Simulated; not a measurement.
```
Ti Al
1.0
     3.82221    0.00000    0.00000
     0.00000    3.82221    0.00000
     0.00000    0.00000    8.56134
Ti Al
2 6
Direct
  0.00000 0.00000 0.00000
  0.50000 0.50000 0.50000
  0.50000 0.00000 0.25000
  0.00000 0.50000 0.75000
  0.00000 0.50000 0.25000
  0.50000 0.00000 0.75000
  0.00000 0.00000 0.50000
  0.50000 0.50000 0.00000
```

Space group I4/mmm; a cell that goes back to a database of computed crystals (as listed there, or changed since), not necessarily the ambient phase.

Level of theory: Kohn-Sham DFT of a periodic cell, HSE06, built-in PAW.

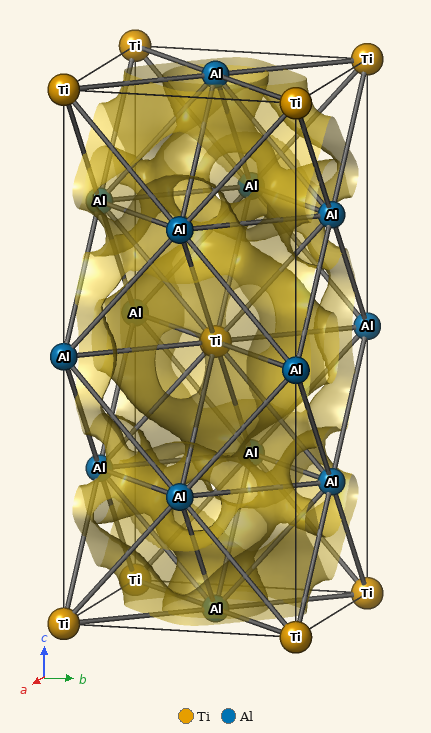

TiAl3. Isosurface of the ELF at 0.55 (yellow), seen slightly off an axis. Core shells and regions of very low density are left out. Sticks mark near contacts.

Core electrons are frozen (PAW), and the valence fields are smoothed inside the atomic spheres.

Question: Describe the localisation domains.

Answer: The surface consists of one network that runs through the whole crystal, counted in one cell of 8 atoms. Any copies at cell faces, edges or corners count once.

Values along some short contacts:
Ti–Al (2.70 Å): the ELF is about 0.40 at the midpoint. Al–Al (2.70 Å): the ELF peaks at about 0.70 between the atoms.

Timing: the HSE06 band structure behind this (4 atoms in its input) took 60 s of wall time on one NVIDIA H100 GPU, with 2 threads of AMD EPYC 7R13 (Zen 3). The host was shared with other jobs. The program was a development build.
